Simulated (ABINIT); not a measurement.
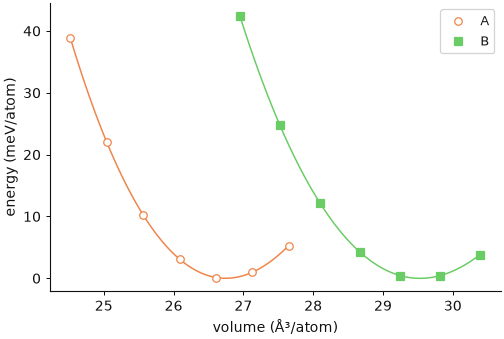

The figure compares two calculations of the energy against volume, each curve from its own zero. The first is for PbSe, space group Fm-3m (No. 225).

The cell holds 2 atoms.

Calculation (ABINIT 10.8.3): plane-wave DFT, no spin polarisation; energies at scaled volumes of the given cell, shape and fractions fixed, counted from the fit's minimum, third-order Birch-Murnaghan fit. Level: r2SCAN.

k mesh 8×8×8; occupations Fermi–Dirac; smearing width 0.05 eV; potentials JTH PAW PBE v2.0; wave cutoff 707.5 eV; program settings ecut fine grid 1306.15 eV.

In the second, Se is replaced by S on all its sites, which gives PbS in the same structure.

**Which of A and B is the second calculation, and what did the change do?**

A. The equilibrium volume falls from 29.53 to 26.75 Å³/atom (−9.4 %) and the bulk modulus rises from 51.6 to 58.5 GPa (+13 %).

For both, limits of the calculation: pressures at fixed basis lie under the slope of the energies; spin-orbit coupling left out, heavy elements.

V0 and the bulk modulus come from third-order Birch–Murnaghan fits.

Of two timed runs behind this (r2SCAN equation of state; inputs of 2 atoms), the shorter took 12 min of wall time and the longer 19 min, on one thread of AMD EPYC 7571 or AMD EPYC 7R43 (Zen 3). Launch command: `abinit run.abi > log 2>&1`. The hosts were shared with other jobs.
